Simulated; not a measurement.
```xyz
5
Lattice="3.9756 0.0000 0.0000 -1.9878 3.4430 0.0000 0.0000 0.0000 6.7491" Properties=species:S:1:pos:R:3 pbc="T T T"
Sr    0.0000    0.0000    0.0000
Zn    1.9878    1.1477    2.4959
Zn    0.0000    2.2954    4.2532
As    1.9878    1.1477    4.9669
As    0.0000    2.2954    1.7822
```

Space group P-3m1; a structure from a database of computed crystals, not necessarily the ambient phase; changed on purpose from its base cell (volume × 0.88, shape and atoms relaxed); computed pressure about 11 GPa in this cell.

These are results of an electronic-structure code, DFT LDA, scalar-relativistic, plane waves, PAW, not measurements.

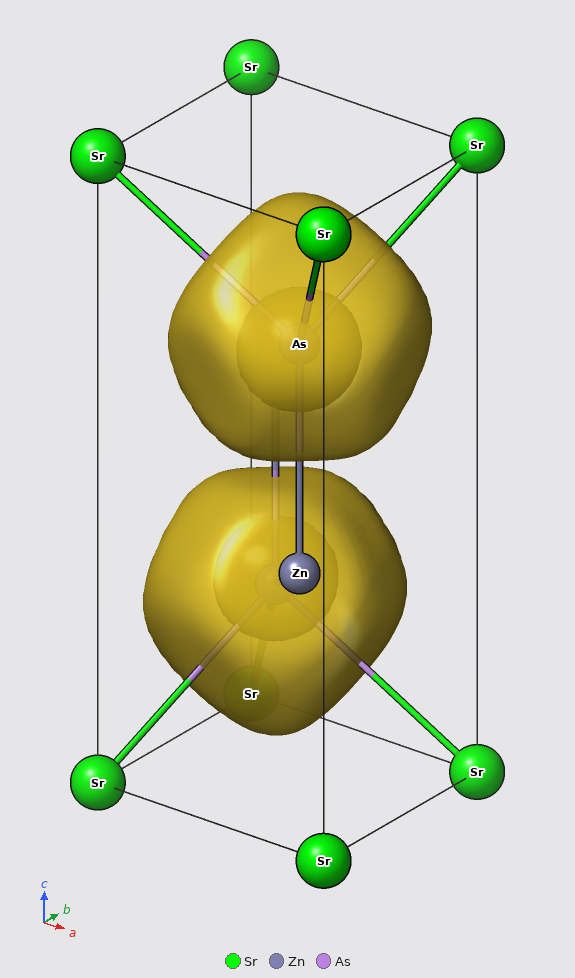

SrZn$_{2}$As$_{2}$. Isosurface of the ELF at 0.55 (yellow), seen slightly off an axis. Only the valence region is drawn (cores and ρ < 0.01 e/Å³ removed). Sticks mark near contacts.

In a PAW calculation such maps are meaningful between the atoms, not at the nuclei.

**Describe the localisation domains.**

At this value the surface marks out two regions wrapped around As (the valence shell of each), counted in one cell of 5 atoms. Any copies at cell faces, edges or corners count once. Along the contacts the grid gives the following. Zn–As (2.40 Å): the ELF is about 0.55 at the midpoint. Sr–As (2.91 Å): the ELF is about 0.20 at the midpoint: no localised pair shows between them.

**Does the calculation give a band gap?**

It is gapped, with a Kohn–Sham gap of 0.43 eV on the k-point mesh (the band edges may lie off the mesh, which would make the gap smaller).

The LDA fixed-volume relaxation behind this (5 atoms in its input) took 47 s of wall time on 2 threads of Arm Neoverse V2, with a peak memory of 0.57 GiB. Command: `dft run input.yaml --threads 2 --pin off --max-ram 5120MiB --backend cpu --events-out ev --progress --plain --runs-dir out`. The host was shared, so the time is rough. The program was a development build.
